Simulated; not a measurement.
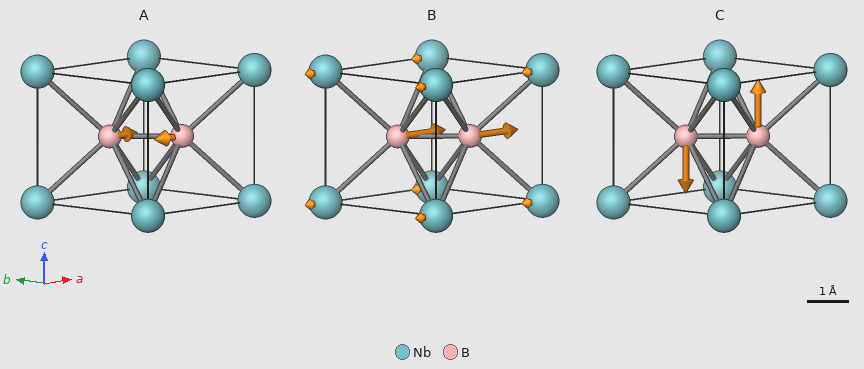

Modes of solid NbB2, space group P6/mmm (No. 191), at the zone centre (one member of each degenerate set). The orange arrows are the displacements of the atoms (eigenvector over the root of the mass), of arbitrary overall length and sign. The picture is a ball-and-stick view of the cell of the calculation, seen from a free direction.

Computed with DFT PBE, scalar-relativistic, plane waves, PAW.

The frequencies depend somewhat on the k-mesh and the smearing.

Which are infrared-active and which Raman-active?

Answer. A is E₂g, Raman-active by symmetry (786 cm⁻¹). B is E₁u, infrared-active by symmetry (412 cm⁻¹). C is B₁g, silent by symmetry (neither infrared- nor Raman-active) (543 cm⁻¹). The crystal has a centre of inversion, so no mode is both. In a metal the free carriers screen the infrared response.

Timing: the PBE phonon run behind this took 7.8 min on one thread of Intel Xeon 6975P-C (Granite Rapids), with a peak memory of 1.6 GiB. The host was shared, and the program was a development build.
